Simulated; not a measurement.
**Geometry relaxation, with input and output: Nb2N (part 1 of 2)**

- system: Nb2N (P-3m1, 3 atoms in the cell)
- method: DFT PBEsol, scalar-relativistic, plane waves, PAW, PAW set soft_1, no spin polarisation

The structure derives from a Materials Project entry. Figures and captions count atoms from 1; the log counts them from 0 in places.

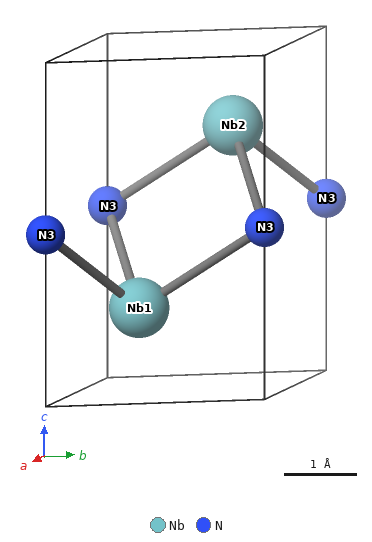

**Figure 1.** The input geometry (ball-and-stick view of the cell of the calculation, seen slightly off an axis; atoms are numbered from 1 in the order of the input). An atom can appear more than once, as a periodic image.

Input
```yaml
crystal:
  lattice:
    - [3.1574200603, 0.0, 0.0]
    - [-1.5787100301, 2.7344059826, 0.0]
    - [0.0, 0.0, 4.856693]
  atoms:
    - { symbol: Nb, position: [0.66666667, 0.33333333, 0.25242] }
    - { symbol: Nb, position: [0.33333333, 0.66666667, 0.74758] }
    - { symbol: "N", position: [0.0, 0.0, 0.5] }
basis:
  ecutwfc: 520.0
kpoints:
  mp_grid: { grid: [9, 9, 4] }
hamiltonian:
  xc: pbesol
  pseudopotentials: { kind: paw, paw: { folder: soft_1 } }
scf:
  occupations: { method: gaussian, width: 0.1 }
output:
  forces: true
  stress: true
  eigenvalues: true
relax:
  adjacent_minimum: "off"
  f_tol: 0.05
  max_steps: 80
  cell: { stress_tol: 0.5 }
```

Hardware: 4 threads of Arm Neoverse V2, 24 GiB of memory available, shared host.

Command:
```bash
dft run input.yaml --threads 4 --pin off --max-ram 8192MiB --backend cpu --events-out ev --progress --plain --runs-dir out
```

What the program printed
```
Warning: [file] the record states the generating functional pbe (its physics header spells it `PBE`), which answers neither for hamiltonian.xc's functional nor for the pbesol family's — results may be inconsistent (PPs are generated against a specific XC)
Warning: [file] the record states the generating functional pbe (its physics header spells it `PBE`), which answers neither for hamiltonian.xc's functional nor for the pbesol family's — results may be inconsistent (PPs are generated against a specific XC)
Engine: dft, aarch64-unknown-linux-gnu
Pseudopotentials: kind: paw
Pseudopotential: Nb, paw, valence charge 13, recommended cutoff 420 eV (normal), [file]
Pseudopotential: N, paw, valence charge 5, recommended cutoff 420 eV (normal), [file]
Functional definition: PBEsol
  exchange = pbesol_x
  correlation = pbesol_c
Crystal: 3 atoms, lattice volume = 41.931 Å³
Basis set: ecut = 520 eV, 1105 PW (Γ), exchange–correlation on 48×48×80 points (8 copies of the dense FFT grid, shifted against one another)
Bands: 20, of which v1, the nominal top of the filled ones, is band 16 counted from 1 (15 counted from 0)
Symmetry: 12 space group operations
Space group: P-3m1 (ITA 164), of the structure as read, at distance tolerance 3.5e-5 Å
k-points: 43 of 324
Non-local potential: Nb, projectors of the file, l = 0: 3, l = 1: 2, l = 2: 2, l = 3: 1
Non-local potential: N, projectors of the file, l = 0: 2, l = 1: 2, l = 2: 1
PAW form: soft (Blöchl's): semilocal exchange-correlation on the pseudo side does not see the compensation charge
PAW frozen core: Nb, regenerated for the run's functional, and the local potential with it (the file was generated under x = pbe(κ = 0.804, μ = 0.2195149727645171), c = pbe(β = 0.06672455060314922))
PAW frozen core: N, regenerated for the run's functional, and the local potential with it (the file was generated under x = pbe(κ = 0.804, μ = 0.2195149727645171), c = pbe(β = 0.06672455060314922))
PAW one-centre angular grid: Nb, 590 points (default); XC on 64 Gauss nodes
PAW one-centre angular grid: N, 110 points (default); XC on 64 Gauss nodes
Initial density: superposition of atomic densities (chi_scale 0.1, normalization cell, long waves kept (reshape's long-wave potential 0.06 eV rms))
Initial wavefunctions: pseudopotential atomic-orbital guess
Functional: x = pbesol(κ = 0.804, μ = 0.12345679012345678), c = pbesol(β = 0.046)
SCF iter   1: F=—  HF=-9373.501436 eV  |F-HF|=—  |Δ(HF+E_count)|=         —  Δρ=7.71e-2  dr2=3.94e0  ethr=3.10e-3  ⟨swp⟩=5.0  Hψ=3510  notcnv=0
preconditioner: auto → Kerker (q_TF=auto, 2.594 Å⁻¹)  [metal: Δε(μ)=0.094 eV  Ē_g=7.807 eV  σ=0.100 eV  W_gap=0.42  n_scr=10 (ndim 8)  ℏωp=22.2 eV  f_vac=0.000  D(μ)=1.27/eV (n_scr^D=8)]
SCF iter   2: F=—  HF=-9372.686361 eV  |F-HF|=—  |Δ(HF+E_count)|=   8.15e-1  Δρ=4.67e-2  dr2=1.49e0  ethr=3.10e-3  ⟨swp⟩=2.4  Hψ=1691  notcnv=0  defer=14
SCF iter   3: F=—  HF=-9372.224379 eV  |F-HF|=—  |Δ(HF+E_count)|=   4.62e-1  Δρ=6.23e-3  dr2=3.34e-2  ethr=3.10e-3  ⟨swp⟩=3.0  Hψ=1596  notcnv=0  defer=14
SCF iter   4: F=—  HF=-9372.216641 eV  |F-HF|=—  |Δ(HF+E_count)|=   7.74e-3  Δρ=1.55e-3  dr2=2.85e-3  ethr=1.08e-4  ⟨swp⟩=2.0  Hψ=1313  notcnv=0  defer=12
SCF iter   5: F=—  HF=-9372.216059 eV  |F-HF|=—  |Δ(HF+E_count)|=   5.82e-4  Δρ=4.85e-4  dr2=8.17e-5  ethr=9.18e-6  ⟨swp⟩=2.0  Hψ=1100  notcnv=0  defer=12
SCF iter   6: F=—  HF=-9372.216036 eV  |F-HF|=—  |Δ(HF+E_count)|=   2.36e-5  Δρ=9.25e-5  dr2=3.62e-6  ethr=2.64e-7  ⟨swp⟩=2.0  Hψ=1166  notcnv=0  defer=12
SCF iter   7: F=—  HF=-9372.216035 eV  |F-HF|=—  |Δ(HF+E_count)|=   6.06e-7  Δρ=1.92e-5  dr2=1.80e-7  ethr=1.17e-8  ⟨swp⟩=2.0  Hψ=1092  notcnv=0  defer=12
SCF iter   8: F=-9372.216035 eV  HF=-9372.216035 eV  |F-HF|=3.62e-9  |Δ(HF+E_count)|=   5.08e-8  Δρ=4.16e-6  dr2=8.21e-9  ethr=3.23e-10  ⟨swp⟩=6.5  Hψ=3631  notcnv=0
SCF 1 converged in 8 iterations: F = -9372.216035 eV  dr2 = 8.21e-9
  greatest PAW one-centre occupation: 0.998 electrons in one spin orbital (limit 2), on the Nb atom at site 1 (counted from 0), in its partial waves of l = 0
relax step   1: F+E_penalty+E_count = -9372.21603515 eV  Δ(F+E_penalty+E_count) = +0.000e0 eV  max|allowed force component| = 5.819e-1 eV/Å  Δτ_max = 0.0000 Å  P = -10.331 GPa  Ω = 41.931 Å³  (8 SCF iters, dr2 threshold 1.00e-7 eV, accepted)
Crystal: 3 atoms, lattice volume = 37.706 Å³
Basis set: ecut = 520 eV, 1037 PW (Γ), exchange–correlation on 48×48×80 points (8 copies of the dense FFT grid, shifted against one another)
Initial density: handed on by an earlier stage of this run
Initial wavefunctions: those handed on with the density
iter 1 solved again at ethr=2.04e-4 eV; its pass at ethr=3.10e-3 eV (dr2=6.33e-2 eV) is discarded
SCF iter   1: F=—  HF=-9372.085804 eV  |F-HF|=—  |Δ(HF+E_count)|=         —  Δρ=1.19e-2  dr2=6.38e-2  ethr=2.04e-4  ⟨swp⟩=1.0  Hψ=5318  notcnv=0
preconditioner: auto → none  [insulator: Δε(μ)=0.157 eV  Ē_g=7.891 eV  σ=0.100 eV  W_gap=0.64  n_scr=8 (ndim 8)  ℏωp=23.4 eV  f_vac=0.000  D(μ)=1.07/eV (n_scr^D=2)  ε∞_Penn≈9.8]
SCF iter   2: F=—  HF=-9372.072626 eV  |F-HF|=—  |Δ(HF+E_count)|=   1.32e-2  Δρ=5.29e-3  dr2=1.27e-2  ethr=2.04e-4  ⟨swp⟩=2.0  Hψ=1440  notcnv=0
SCF iter   3: F=—  HF=-9372.070082 eV  |F-HF|=—  |Δ(HF+E_count)|=   2.54e-3  Δρ=2.74e-3  dr2=1.38e-3  ethr=4.08e-5  ⟨swp⟩=2.1  Hψ=1295  notcnv=0
SCF iter   4: F=—  HF=-9372.070092 eV  |F-HF|=—  |Δ(HF+E_count)|=   1.08e-5  Δρ=8.50e-4  dr2=1.22e-4  ethr=4.45e-6  ⟨swp⟩=1.2  Hψ=891  notcnv=0
SCF iter   5: F=—  HF=-9372.070096 eV  |F-HF|=—  |Δ(HF+E_count)|=   3.36e-6  Δρ=1.16e-4  dr2=1.87e-6  ethr=3.92e-7  ⟨swp⟩=2.0  Hψ=1223  notcnv=0
SCF iter   6: F=-9372.070096 eV  HF=-9372.070096 eV  |F-HF|=9.99e-9  |Δ(HF+E_count)|=   6.82e-7  Δρ=1.82e-5  dr2=2.45e-8  ethr=9.68e-10  ⟨swp⟩=5.0  Hψ=3855  notcnv=0
SCF 2 converged in 6 iterations: F = -9372.070096 eV  dr2 = 2.45e-8
relax step   2: F+E_penalty+E_count = -9372.07009642 eV  Δ(F+E_penalty+E_count) = +1.459e-1 eV  max|allowed force component| = 1.120e0 eV/Å  Δτ_max = 0.0484 Å  P = +17.513 GPa  Ω = 37.706 Å³  energy of the carried Pulay correction = +1.737e-4 eV  (6 SCF iters, dr2 threshold 3.00e-7 eV, rejected (line search))
Crystal: 3 atoms, lattice volume = 40.550 Å³
Basis set: ecut = 520 eV, 1091 PW (Γ), exchange–correlation on 48×48×80 points (8 copies of the dense FFT grid, shifted against one another)
iter 1 solved again at ethr=1.91e-4 eV; its pass at ethr=3.10e-3 eV (dr2=5.92e-2 eV) is discarded
SCF iter   1: F=—  HF=-9372.283744 eV  |F-HF|=—  |Δ(HF+E_count)|=         —  Δρ=9.52e-3  dr2=5.89e-2  ethr=1.91e-4  ⟨swp⟩=1.0  Hψ=5556  notcnv=0
preconditioner: auto → none  [insulator: Δε(μ)=0.163 eV  Ē_g=7.600 eV  σ=0.100 eV  W_gap=0.55  n_scr=10 (ndim 8)  ℏωp=22.6 eV  f_vac=0.000  D(μ)=1.19/eV (n_scr^D=2)  ε∞_Penn≈9.8]
SCF iter   2: F=—  HF=-9372.273571 eV  |F-HF|=—  |Δ(HF+E_count)|=   1.02e-2  Δρ=4.67e-3  dr2=1.36e-2  ethr=1.90e-4  ⟨swp⟩=2.1  Hψ=1486  notcnv=0
SCF iter   3: F=—  HF=-9372.270646 eV  |F-HF|=—  |Δ(HF+E_count)|=   2.93e-3  Δρ=2.57e-3  dr2=1.23e-3  ethr=4.39e-5  ⟨swp⟩=2.2  Hψ=1300  notcnv=0
SCF iter   4: F=—  HF=-9372.270716 eV  |F-HF|=—  |Δ(HF+E_count)|=   7.00e-5  Δρ=5.17e-4  dr2=4.08e-5  ethr=3.96e-6  ⟨swp⟩=1.1  Hψ=979  notcnv=0
SCF iter   5: F=—  HF=-9372.270721 eV  |F-HF|=—  |Δ(HF+E_count)|=   5.28e-6  Δρ=6.47e-5  dr2=3.97e-7  ethr=1.32e-7  ⟨swp⟩=2.2  Hψ=1518  notcnv=0
SCF iter   6: F=—  HF=-9372.270722 eV  |F-HF|=—  |Δ(HF+E_count)|=   1.21e-6  Δρ=1.26e-5  dr2=1.27e-8  ethr=1.28e-9  ⟨swp⟩=2.0  Hψ=1379  notcnv=0
SCF iter   7: F=-9372.270722 eV  HF=-9372.270722 eV  |F-HF|=8.73e-10  |Δ(HF+E_count)|=   5.69e-9  Δρ=1.96e-6  dr2=1.14e-9  ethr=9.68e-12  ⟨swp⟩=4.9  Hψ=3177  notcnv=0
SCF 3 converged in 7 iterations: F = -9372.270722 eV  dr2 = 1.14e-9
relax step   3: F+E_penalty+E_count = -9372.27072204 eV  Δ(F+E_penalty+E_count) = -5.469e-2 eV  max|allowed force component| = 3.122e-1 eV/Å  Δτ_max = 0.0001 Å  P = -2.059 GPa  Ω = 40.550 Å³  energy of the carried Pulay correction = +5.482e-5 eV  (7 SCF iters, accepted)
Crystal: 3 atoms, lattice volume = 40.394 Å³
iter 1 solved again at ethr=1.41e-5 eV; its pass at ethr=3.10e-3 eV (dr2=4.36e-3 eV) is discarded
SCF iter   1: F=—  HF=-9372.276607 eV  |F-HF|=—  |Δ(HF+E_count)|=         —  Δρ=2.33e-3  dr2=4.24e-3  ethr=1.41e-5  ⟨swp⟩=2.5  Hψ=5017  notcnv=0
preconditioner: auto → none  [insulator: Δε(μ)=0.103 eV  Ē_g=7.641 eV  σ=0.100 eV  W_gap=0.52  n_scr=8 (ndim 8)  ℏωp=22.6 eV  f_vac=0.000  D(μ)=1.08/eV (n_scr^D=2)  ε∞_Penn≈9.8]
SCF iter   2: F=—  HF=-9372.275828 eV  |F-HF|=—  |Δ(HF+E_count)|=   7.79e-4  Δρ=7.85e-4  dr2=4.49e-4  ethr=1.37e-5  ⟨swp⟩=2.0  Hψ=1191  notcnv=0
SCF iter   3: F=—  HF=-9372.275711 eV  |F-HF|=—  |Δ(HF+E_count)|=   1.17e-4  Δρ=3.77e-4  dr2=3.89e-5  ethr=1.45e-6  ⟨swp⟩=2.0  Hψ=1361  notcnv=0
SCF iter   4: F=—  HF=-9372.275705 eV  |F-HF|=—  |Δ(HF+E_count)|=   5.85e-6  Δρ=1.48e-4  dr2=3.00e-6  ethr=1.26e-7  ⟨swp⟩=2.0  Hψ=1060  notcnv=0
iter 5 did not close the SCF: its close was put off for the readings that it lacked (scf_convergence_deferred on its scf_iter line)
SCF iter   5: F=-9372.275706 eV  HF=-9372.275706 eV  |F-HF|=1.09e-8  |Δ(HF+E_count)|=   2.78e-7  Δρ=2.11e-5  dr2=5.35e-8  ethr=9.69e-9  ⟨swp⟩=1.0  Hψ=864  notcnv=0
SCF iter   6: F=-9372.275706 eV  HF=-9372.275706 eV  |F-HF|=1.58e-10  |Δ(HF+E_count)|=   1.80e-8  Δρ=2.38e-6  dr2=4.72e-10  ethr=1.72e-10  ⟨swp⟩=1.2  Hψ=2584  notcnv=0
SCF 4 converged in 6 iterations: F = -9372.275706 eV  dr2 = 4.72e-10
relax step   4: F+E_penalty+E_count = -9372.27570554 eV  Δ(F+E_penalty+E_count) = -4.983e-3 eV  max|allowed force component| = 2.810e-2 eV/Å  Δτ_max = 0.0100 Å  P = -0.386 GPa  Ω = 40.394 Å³  energy of the carried Pulay correction = +6.109e-5 eV  (6 SCF iters, dr2 threshold 3.00e-7 eV, accepted)
Basis set: ecut = 520 eV, 1091 PW (Γ), exchange–correlation on 48×48×72 points (8 copies of the dense FFT grid, shifted against one another)
Initial wavefunctions: pseudopotential atomic-orbital guess (no wavefunctions were taken with the density)
iter 1 solved again at ethr=6.96e-8 eV; its pass at ethr=3.10e-3 eV (dr2=2.16e-5 eV) is discarded
SCF iter   1: F=—  HF=-9372.275623 eV  |F-HF|=—  |Δ(HF+E_count)|=         —  Δρ=1.89e-5  dr2=1.25e-8  ethr=6.96e-8  ⟨swp⟩=3.2  Hψ=5996  notcnv=0
preconditioner: auto → none  [insulator: Δε(μ)=0.103 eV  Ē_g=7.627 eV  σ=0.100 eV  W_gap=0.52  n_scr=8 (ndim 8)  ℏωp=22.6 eV  f_vac=0.000  D(μ)=1.08/eV (n_scr^D=2)  ε∞_Penn≈9.8]
SCF iter   2: F=—  HF=-9372.275635 eV  |F-HF|=—  |Δ(HF+E_count)|=   1.16e-5  Δρ=9.33e-6  dr2=3.06e-9  ethr=4.04e-11  ⟨swp⟩=2.1  Hψ=1515  notcnv=0
iter 3 did not close the SCF: its close was put off for the readings that it lacked (scf_convergence_deferred on its scf_iter line)
SCF iter   3: F=-9372.275635 eV  HF=-9372.275635 eV  |F-HF|=9.08e-10  |Δ(HF+E_count)|=   8.12e-9  Δρ=1.17e-6  dr2=1.07e-9  ethr=9.86e-12  ⟨swp⟩=2.0  Hψ=1220  notcnv=0
iter 4 did not close the SCF: its close was put off for the readings that it lacked (scf_convergence_deferred on its scf_iter line)
SCF iter   4: F=-9372.275635 eV  HF=-9372.275635 eV  |F-HF|=7.28e-12  |Δ(HF+E_count)|=  2.38e-10  Δρ=3.21e-7  dr2=1.95e-11  ethr=3.44e-12  ⟨swp⟩=2.1  Hψ=1286  notcnv=0
iter 5 did not close the SCF: its close was put off for the readings that it lacked (scf_convergence_deferred on its scf_iter line)
SCF iter   5: F=-9372.275635 eV  HF=-9372.275635 eV  |F-HF|=5.46e-12  |Δ(HF+E_count)|=  1.82e-12  Δρ=9.49e-8  dr2=1.68e-12  ethr=1.00e-12  ⟨swp⟩=1.0  Hψ=860  notcnv=0
iter 6 did not close the SCF: its close was put off for the readings that it lacked (scf_convergence_deferred on its scf_iter line)
SCF iter   6: F=-9372.275635 eV  HF=-9372.275635 eV  |F-HF|=3.64e-12  |Δ(HF+E_count)|=  1.82e-12  Δρ=2.83e-8  dr2=6.67e-14  ethr=1.00e-12  ⟨swp⟩=1.0  Hψ=860  notcnv=0
SCF iter   7: F=-9372.275635 eV  HF=-9372.275635 eV  |F-HF|=1.82e-12  |Δ(HF+E_count)|=  1.82e-12  Δρ=3.26e-9  dr2=3.07e-15  ethr=1.00e-12  ⟨swp⟩=1.0  Hψ=1892  notcnv=0
SCF 5 converged in 7 iterations: F = -9372.275635 eV  dr2 = 3.07e-15
relax step   5: F+E_penalty+E_count = -9372.27563498 eV  Δ(F+E_penalty+E_count) = +7.056e-5 eV  max|allowed force component| = 2.810e-2 eV/Å  Δτ_max = 0.0000 Å  P = -0.384 GPa  Ω = 40.394 Å³  stress off target by 4.25e-1 GPa  SCF on the basis re-selected at this cell (its energy is not comparable with the rows above)  (7 SCF iters)
```
